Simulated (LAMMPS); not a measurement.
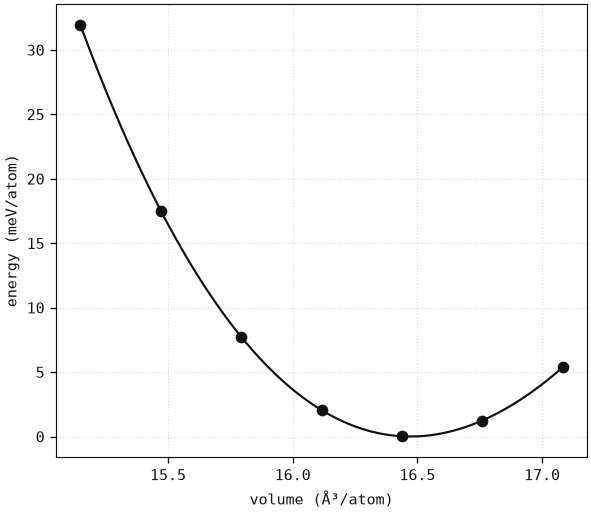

The figure shows the energy against volume.

Calculation (LAMMPS 22 Jul 2025 update 4): interatomic potential or force field; energies at scaled volumes of the given cell, shape and fractions fixed unless a setting frees them, counted from the fit's minimum, third-order Birch-Murnaghan fit.

Q: For which of these solids was it computed?
A. Cu, Fm-3m (No. 225)
B. TiPd₂, I4/mmm (No. 139)
C. Al, Im-3m (No. 229)
D. C, Fd-3m (No. 227)

A: C, Al: energy from 0.02 meV/atom to 31.94 meV/atom, V0 16.47 Å³/atom, B0 81.6 GPa. The others give: Cu, energy from −0.04 meV/atom to 19.95 meV/atom, V0 11.81 Å³/atom, B0 135 GPa; C, energy from 0.00 meV/atom to 30.75 meV/atom, V0 5.667 Å³/atom, B0 442 GPa; TiPd₂, energy from 0.17 meV/atom to 91.42 meV/atom, V0 16.43 Å³/atom, B0 131 GPa.

For TiPd₂, limits of the calculation: cross terms by mixing rule; the atomic fractions, and in a volume scan the shape, are frozen while scaling, which makes layered, chain and framework solids too stiff.

Time and hardware: 4 timed runs behind this took 0.12 to 0.22 s of wall time each, on one thread of various Arm Neoverse and Intel Xeon processors. The hosts were shared with other jobs, which can slow a run.
